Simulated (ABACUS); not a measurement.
## Geometry relaxation of Cu (part 3 of 3)

The same run, continued: Cu (Fm-3m, 1 atom in the cell); Kohn-Sham DFT of a periodic cell, OLYP, SG15 ONCV 1.2 PBE, no spin polarisation (ABACUS 3.10.1); cutoff 1251.72 eV, 10×10×10 k-mesh, fermi-dirac of 0.05 eV. The structure derives from an entry of the Crystallography Open Database.

Geometry of the input (Å; fractional positions):
```
-1.8075  0.0000  1.8075
0.0000  1.8075  1.8075
-1.8075  1.8075  0.0000
Cu 0.0000  0.0000  0.0000
```

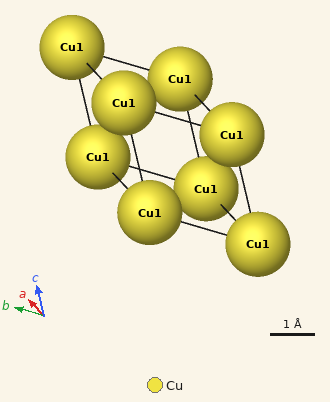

The geometry at step 2 of the log (spheres-only view of the cell of the calculation, seen at an oblique angle; atoms are numbered from 1 in the order of the input).

### Trajectory as extended XYZ (Å, eV, eV/Å), 5 frames, from step=0 to step=4
```
1
Lattice="-1.8075 0.0000 1.8075 0.0000 1.8075 1.8075 -1.8075 1.8075 0.0000" Properties=species:S:1:pos:R:3:forces:R:3 step=0 energy=-4976.13158 pressure_GPa=6.05
Cu    0.0000    0.0000    0.0000    0.0000   0.0000   0.0000
1
Lattice="-1.8478 0.0000 1.8478 0.0000 1.8478 1.8478 -1.8478 1.8478 0.0000" Properties=species:S:1:pos:R:3:forces:R:3 step=1 energy=-4976.13976 pressure_GPa=-2.26
Cu    0.0000    0.0000    0.0000    0.0000   0.0000   0.0000
1
Lattice="-1.8353 0.0000 1.8353 0.0000 1.8353 1.8353 -1.8353 1.8353 -0.0000" Properties=species:S:1:pos:R:3:forces:R:3 step=2 energy=-4976.14149 pressure_GPa=0.10
Cu    0.0000    0.0000    0.0000    0.0000   0.0000   0.0000
1
Lattice="-1.8354 -0.0000 1.8354 -0.0000 1.8354 1.8354 -1.8354 1.8354 -0.0000" Properties=species:S:1:pos:R:3:forces:R:3 step=3 energy=-4976.14149 pressure_GPa=-0.04
Cu    0.0000    0.0000    0.0000    0.0000   0.0000   0.0000
1
Lattice="-1.8353 -0.0000 1.8353 -0.0000 1.8353 1.8353 -1.8353 1.8353 -0.0000" Properties=species:S:1:pos:R:3:forces:R:3 step=4 energy=-4976.14149 pressure_GPa=0.02
Cu    0.0000    0.0000    0.0000    0.0000   0.0000   0.0000
```

### Results in brief

| quantity | value |
| --- | --- |
| outcome | converged |
| space group (tolerance 0.01 Å) | Fm-3m (225) |
| electrons treated | 19 |
| free energy | −4976.1415 eV |
| Fermi energy | 16.661 eV |
| gap on the k-point mesh | none (metallic) |
| pressure | 0.02 GPa |
| final volume | 12.36 Å³ |
| largest force (length of the vector) at the end | under 0.001 eV/Å |
| final cell | a = 2.596 Å, b = 2.596 Å, c = 2.596 Å, α = 60.00°, β = 60.00°, γ = 60.00° |

Hardware used: 4 MPI ranks of AMD EPYC 9R14 (Zen 4). The host was shared with other jobs.
